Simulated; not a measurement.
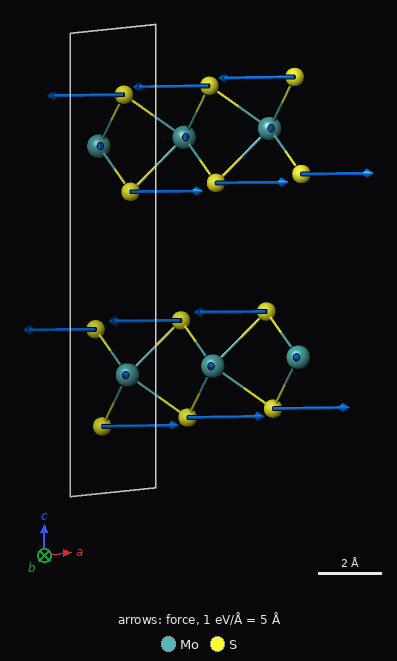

Starting geometry of solid MoS₂ (set up in C2/c) with the computed forces as blue arrows. The picture is a ball-and-stick view of the cell of the calculation, repeated 3 × 1 × 1 with one cell outlined, seen along the b axis.

Case: shear of c along a, cell held, atoms relaxed: +12.0 %.

These are results of DFT PBE, scalar-relativistic, plane waves, PAW, not measurements. (plane-wave cutoff 420 eV; k-point mesh 12 × 12 × 2; occupations gaussian; smearing width 0.02 eV; no spin polarisation; atoms relaxed in a fixed cell; force threshold 0.008 eV/Å; at most 40 steps)

**Is this structure relaxed? If not, where do the atoms go?**

It isn't relaxed: the largest force vector, on S atoms, is 0.56 eV/Å. The atoms end up moving mostly along the starting forces (cosine between the two patterns 0.99). The largest moves, 0.063 Å, are those of S atoms. Largest moves by element: S 0.063 Å, Mo 0.006 Å. The cell stays as it was. Near-neighbour distances that change, for instance: Mo–S 2.455 → 2.413 Å, Mo–S 2.372 → 2.413 Å. The space group stays C2/c (No. 15). Over 2 accepted moves (5 points after the start) the energy falls by 11.7 meV per atom. The largest force component goes from 0.56 to 0.0012 eV/Å. The line search rejected the trial steps at points 2, 4 of the run, counted from 0. 1 step only repeated the SCF at the same geometry.

Timing: the PBE relaxation behind this (6 atoms in its input) took 46 s of wall time on one thread of Intel Xeon 6975P-C (Granite Rapids), with a peak memory of 0.62 GiB. Launch command: `dft run input.yaml --threads 1 --pin off --max-ram 2560MiB --backend cpu --events-out ev --progress --plain --runs-dir out`. The host was shared, so the time is rough. The program was a development build.
